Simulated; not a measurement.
# CaF2 (Fm-3m): comparison of functionals at one structure, by script

How far apart do the functionals lie for CaF2 (Fm-3m) at one structure? Wanted for CaF2 (Fm-3m): a comparison of functionals at one structure.

Computed with the Python package of the program. The levels of theory stand in the script.

## Step 1: The system

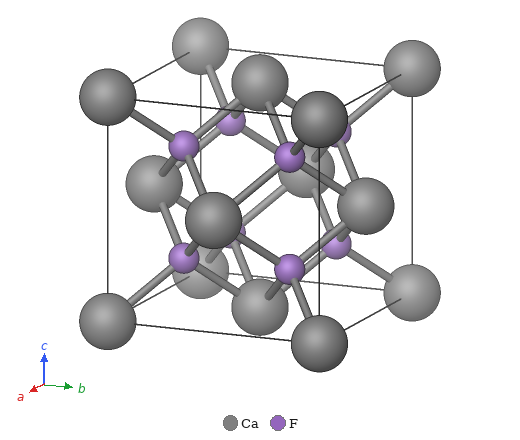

The starting structure, viewed slightly off an axis; calcium grey, fluorine purple. The cell is the conventional one. Atoms on cell faces are repeated.

No structure file is read: the coordinates are typed or built in the script.

## Step 2: The code

Contents of run_xc.py:

```python
from dataclasses import dataclass

import dft as az
from ase import Atoms
import pandas as pd


@dataclass
class RunConfig:
    smearing: str = "fixed"
    cutoff_ev: int = 450


opts = RunConfig()


def main() -> None:
    atoms = Atoms(
        ["Ca", "F", "F"],
        scaled_positions=[
            [0.0, 0.0, 0.0],
            [0.25, 0.25, 0.25],
            [0.75, 0.75, 0.75],
        ],
        cell=[
            [0.0, 2.731, 2.731],
            [2.731, 0.0, 2.731],
            [2.731, 2.731, 0.0],
        ],
        pbc=True,
    )
    cell = az.Crystal.from_ase(atoms)

    calculation = (
        cell.calculation()
        .pseudopotentials("paw")
        .occupations(opts.smearing)
        .basis(opts.cutoff_ev)
        .kpoints(8)
        .stress()
        .band_table()
    )

    rows = []
    for value in ["pbe", "pbesol", "rpbe"]:
        rep = calculation.functional(value).run(threads=1, pin="off").report
        rows.append((value, rep["free_energy_ev"] / len(rep["lattice"]["sites"]), rep["n_iterations"], sum(rep["stress_gpa"][i][i] for i in range(3)) / 3, rep["gap_by_band_count_ev"], rep["n_kpoints"]))

    table = pd.DataFrame(rows, columns=["functional", "F/atom (eV)", "iterations", "P (GPa)", "gap by band count (eV)", "k-points"])
    print(table.round(5).to_string(index=False))


if __name__ == "__main__":
    main()
```

## Step 3: What the engine is handed

The package turns the script's settings into the engine's input (first run):

```yaml
crystal:
  lattice:
    - [0.0, 2.731, 2.731]
    - [2.731, 0.0, 2.731]
    - [2.731, 2.731, 0.0]
  atoms:
    - { symbol: Ca, position: [0.0, 0.0, 0.0] }
    - { symbol: F, position: [0.25, 0.25, 0.25] }
    - { symbol: F, position: [0.75, 0.75, 0.75] }
basis:
  ecutwfc: 450.0
kpoints:
  mp_grid:
    grid: [8, 8, 8]
hamiltonian:
  xc: pbe
  pseudopotentials:
    kind: paw
scf:
  occupations:
    method: fixed
output:
  stress: true
  eigenvalues: true
```

## Step 4: Running it

Command:

```
python run_xc.py
```

The log of the run:

```text
functional  F/atom (eV)  iterations  P (GPa)  gap by band count (eV)  k-points
       pbe  -1146.60376           7  2.21316                 7.30045        29
    pbesol  -1133.63021           6 -1.86854                 7.11437        29
      rpbe  -1149.37256           6  6.40667                 7.63941        29
```

Wall time 4.3 s (1 thread of Arm Neoverse V2, shared host); peak memory 0.39 GiB.

## Step 5: Inputs of later runs

The engine's inputs for the other runs:

Run 2, against run 1:

```diff
@@ -16 +16 @@
-  xc: pbe
+  xc: pbesol
```

Run 3, against run 1:

```diff
@@ -16 +16 @@
-  xc: pbe
+  xc: rpbe
```

## Step 6: Run by run

From the records of these 3 runs:

```tsv
run	functional	energy (eV/atom)	pressure (GPa)	gap on the mesh (eV)	SCF cycles	CPU time (s)
1	pbe	-1146.6038	2.21	7.30	7	1.2
2	pbesol	-1133.6302	-1.87	7.11	6	1.1
3	rpbe	-1149.3726	6.41	7.64	6	1.1
```

Totals hang on method, basis and potentials, so only like runs compare.

## Step 7: What came out

| quantity | value |
| --- | --- |
| runs compared | 3 |
| pressure at this cell | -1.9 (pbesol) to 6.4 GPa (rpbe) |
| gap on the mesh | 7.11 (pbesol) to 7.64 eV (rpbe) |

What this shows: From lowest to highest: PBEsol (-1.9 GPa), PBE (2.2 GPa) and RPBE (6.4 GPa). At a fixed cell a lower pressure usually means a smaller equilibrium volume, so PBEsol prefers the smallest cell and RPBE the largest. Gaps by band count in the reports: PBE 7.30 eV, PBEsol 7.11 eV and RPBE 7.64 eV (Kohn-Sham values on this mesh, as a rule under measured gaps). Reading the output:
- Pressure is positive in compression.
- Gaps and levels are Kohn-Sham values on a finite set of k-points.
- Total energies of different functionals can't be compared; pressures, moments and gaps at this one structure can.
